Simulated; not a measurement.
# RbBr: what the fields show

The calculation's input:

```
crystal:
  lattice:
    - [4.1260773, 0.0, 0.0]
    - [0.0, 4.1260773, 0.0]
    - [0.0, 0.0, 4.1260773]
  atoms:
    - { symbol: Rb, position: [0.0, 0.0, 0.0] }
    - { symbol: Br, position: [0.5, 0.5, 0.5] }
basis:
  ecutwfc: 420
kpoints:
  mp_grid: { grid: [6, 6, 6] }
hamiltonian:
  xc: pbe
scf:
  occupations: { method: gaussian, width: 0.02 }
output:
  forces: true
  stress: true
  eigenvalues: true
  write_density: true
  write_potential: true
  elf: true
  volumetric_format: npy
relax:
  adjacent_minimum: "off"
  f_tol: 0.005
  max_steps: 80
  cell: { stress_tol: 0.05 }
```

Run with:

```sh
dft run input.yaml --threads 1 --pin off --max-ram 2560MiB --backend cpu --events-out ev --progress --plain --runs-dir out
```

Below, planes, directions and counts refer to the conventional cell (a = 4.19 Å, b = 4.19 Å, c = 4.19 Å, α = 90.00°, β = 90.00°, γ = 90.00°).

The fields are those of the relaxed geometry.

Space group Pm-3m; a cell that goes back to a database of computed crystals (as listed there, or changed since), not necessarily the ambient phase.

Theory: DFT PBE, scalar-relativistic, plane waves, PAW.

In a PAW calculation such maps are meaningful between the atoms, not at the nuclei.

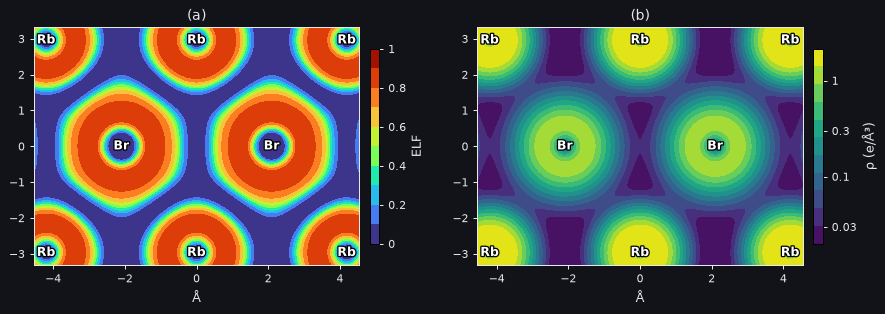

Figure 1. (a) electron localisation function; (b) valence electron density on the (011) plane of the conventional cell.

Read the bonding off the picture.

Atoms in the plane: Rb and Br. Rb–Br (3.63 Å): ρ is about 0.06 e/Å³ halfway; the ELF is about 0.05 at the midpoint (a largely ionic contact). Between the atoms the lowest density in this plane is 0.01 e/Å³. The features right at Rb lie inside the PAW spheres, where the map follows smoothed inner orbitals and isn't to be read closely.

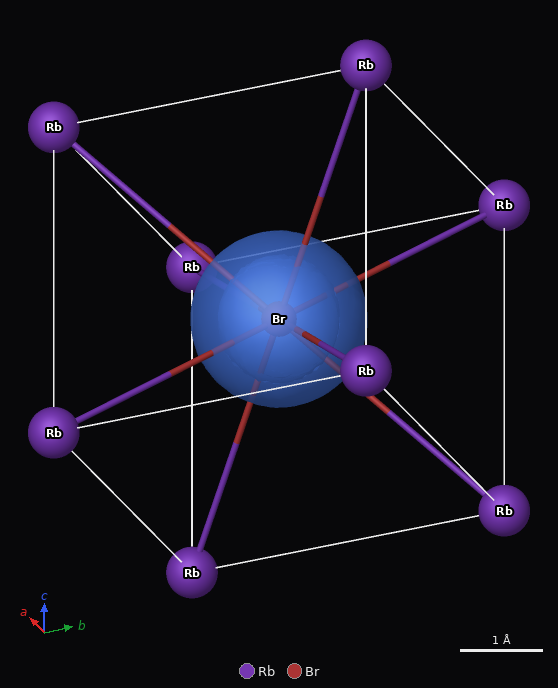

Figure 2. Isosurface of the ELF at 0.85 (blue), seen at an oblique angle. Only the valence region is drawn (cores and ρ < 0.01 e/Å³ removed). Sticks mark near contacts.

Where are the electrons localised?

At this value the surface marks out one region wrapped around Br (its valence shell), counted in one cell of 2 atoms. Regions shared between cells count once.

Does the calculation make it a metal, or give it a gap?

It is gapped, with a Kohn–Sham gap of 3.9 eV on the k-point mesh (the band edges may lie off the mesh, which would make the gap smaller).

Time and hardware: a run of the PBE cell relaxation behind this (2 atoms in its input) took 4.8 s on one thread of Arm Neoverse V2. The host was shared, so the time is rough. The program was a development build.
